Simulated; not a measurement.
System: interstitial (added S) in MoS₂.

Structure:
```xyz
3
Lattice="1.5926 0.9195 7.4383 -1.5926 0.9195 7.4383 0.0000 -1.8390 7.4383" Properties=species:S:1:pos:R:3 pbc="T T T"
Mo    0.0000    0.0000   22.3104
S     0.0000    0.0000    8.9951
S     0.0000    0.0000    5.8711
```

Method: charge states of a point defect in a periodic supercell, each relaxed, energies over the elements' standard states with the Fermi level at the host's valence band top, point-charge and potential alignment terms added, no band filling term, levels over that top; plane waves with PAW datasets; energies extrapolated to zero smearing. Level: PBE, allowed.

```
                   setting                                                        value
   host atoms in supercell                                                           39
               wave cutoff                                                       420 eV
                    k mesh                                                        2×2×2
               occupations                                                     Gaussian
            smearing width                                                      0.01 eV
                   k shift                                 (0.5, 0.5, 0.5) (mesh steps)
        start displacement                                                       0.06 Å
               defect kind                                                 interstitial
           removed element                                                         none
             added element                                                            S
              defect place  (0.8125, 0.8438, 0.8438) (fraction of the host cell vector)
                  host gap                                                     1.452 eV
static dielectric xx yy zz                                         (12.87, 12.87, 3.27)
```

Describe the result: the formation energy of each charge state against the Fermi level.

Of the charges run, 0 is the lowest at every Fermi level in the gap, so no transition level between them lies inside it. Of the charges run, the lowest is 0 at the valence band top, 0 at mid-gap and 0 at the conduction band bottom, 1.45 eV higher. With the Fermi level at mid-gap the formation energy is 1.3 eV against the elements' standard states.

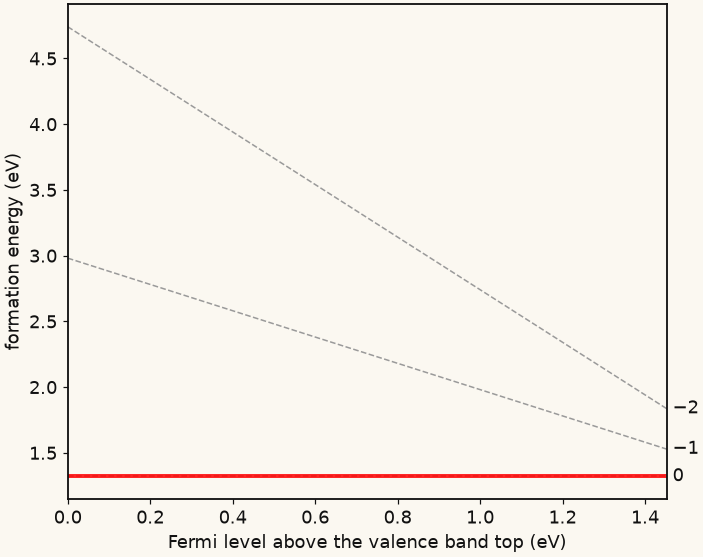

The thick line follows the lowest charge state; the axis spans the host's computed gap.

Caveats: a crossing between the sampled k points may be missed; charged cell in a neutralising background; coarse k mesh; random start near the defect, other minima possible; small supercell.

Wall time of the runs: PBE single point (39 atoms), 65 s on 4 threads of AMD EPYC (Zen 3); PBE relaxation (3 runs, 40 atoms), 99 s to 3.8 min each on 4 threads of Intel Xeon 6975P-C (Granite Rapids). Launch command: `dft run input.yaml --threads 4 --pin off --max-ram 10240MiB --backend cpu --events-out ev --progress --plain --runs-dir out`. This isn't a like-for-like benchmark. The machines were shared, so the times are rough. The program was a development build.
